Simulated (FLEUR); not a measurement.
System: Al₂Cu, space group P4/mmm (No. 123).

The given structure:
```
Cu Al
1.0
     4.10518    0.00000    0.00000
     0.00000    4.10518    0.00000
     0.00000    0.00000    2.89131
Cu Al
1 2
Direct
  0.00000 0.00000 0.00000
  0.00000 0.50000 0.50000
  0.50000 0.00000 0.50000
```

Calculation (FLEUR MaX-R8.1 (later development tree)): all-electron LAPW DFT, no spin polarisation; energies at scaled volumes of the given cell, shape and fractions fixed, counted from the fit's minimum, third-order Birch-Murnaghan fit. Level: r2SCAN.

| setting | value |
| --- | --- |
| k mesh | 7×7×9 |
| occupations | Fermi–Dirac |
| smearing width | 0.05 eV |
| potentials | all electron |
| program settings | basis FLAPW, kmax 4.9 1/bohr |

What does the calculation give for the energy against volume? The volume takes the values 15.27, 15.59, 16.24, 16.89, 17.22 Å³/atom.

A third-order Birch–Murnaghan fit gives V0 = 15.90 Å³/atom, B0 = 102 GPa and B′ = 4.8. The energy is 8.54 meV/atom at volume 15.27 Å³/atom and 29.84 meV/atom at 17.22 Å³/atom; the lowest computed point is at volume 15.59 Å³/atom (1.92 meV/atom), and no other minimum shows among the points.

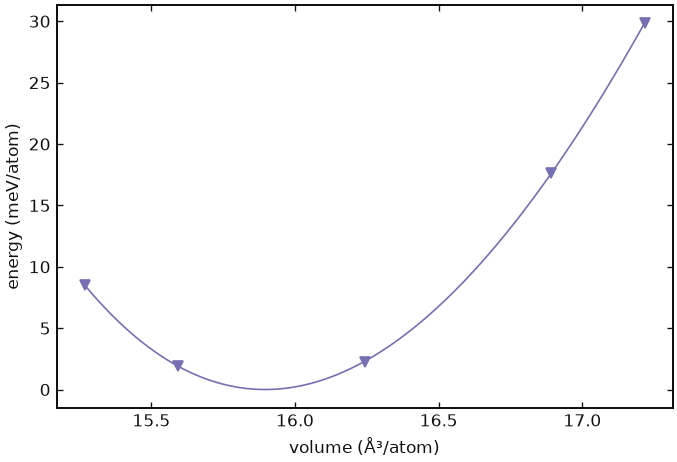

Note: the atomic fractions, and in a volume scan the shape, are frozen while scaling, which makes layered, chain and framework solids too stiff.
